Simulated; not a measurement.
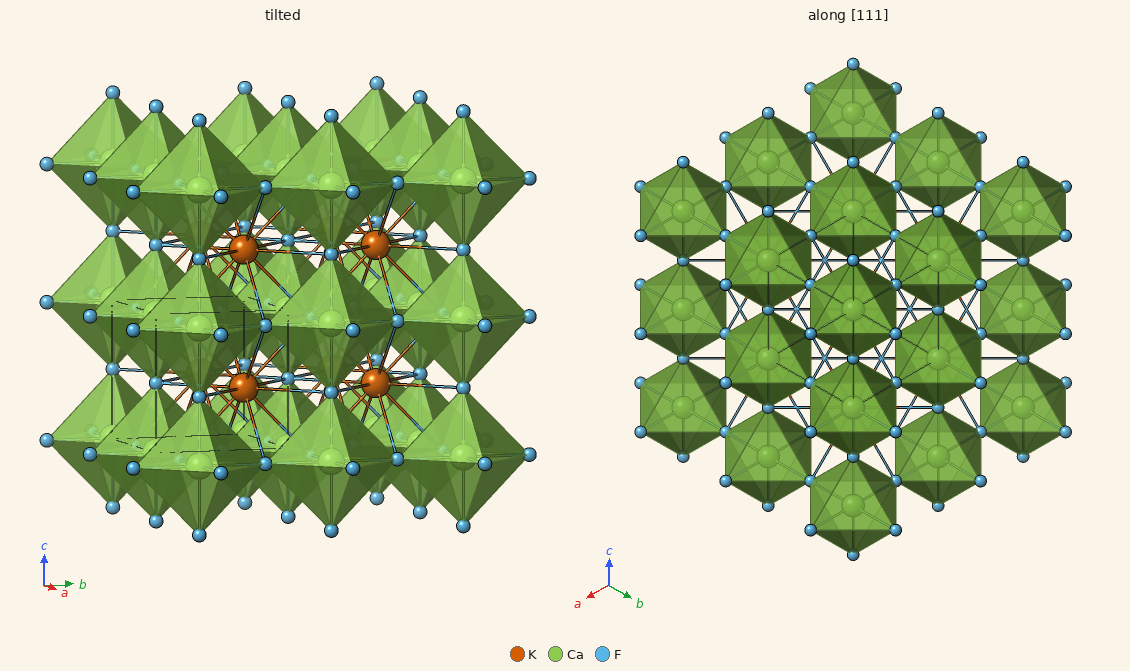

Crystal structure, polyhedral style, seen slightly off an axis and along [111]. One conventional unit cell is drawn solid; the view covers 2×2×2 cells. Some atoms of the next cells are drawn as well. Cell: a = 4.478 Å, b = 4.478 Å, c = 4.478 Å, α = 90.00°, β = 90.00°, γ = 90.00°.

In words:

The stoichiometry is KCaF₃. The structure has Pm-3m (No. 221) symmetry and a primitive cubic lattice. The arrangement is known as cubic perovskite. Content of the cell: 1 K, 1 Ca, 3 F (Z = 1). The polyhedra are CaF6 octahedra; they share corners. K is linked to twelve F in a cuboctahedral arrangement at about 3.2 Å. The coordination shell of Ca holds six F in an octahedral arrangement at about 2.2 Å. Around each F lie four K and two Ca in a distorted octahedral arrangement (about 3.2 Å to K, 2.2 Å to Ca). The bonds build a three-dimensional framework.

It goes back to a structure listed in the Materials Project. What is shown is the relaxed result from the program, DFT PBE, scalar-relativistic, plane waves, PAW.

Run time: the PBE cell relaxation behind this (5 atoms in its input) needed 1.5 s on 8 threads of Arm Neoverse V1, with a peak memory of 0.43 GiB. Launch command: `dft run input.yaml --threads 8 --pin off --max-ram 14336MiB --backend cpu --events-out ev --progress --plain --runs-dir out`. The host was shared, and the program was a development build.
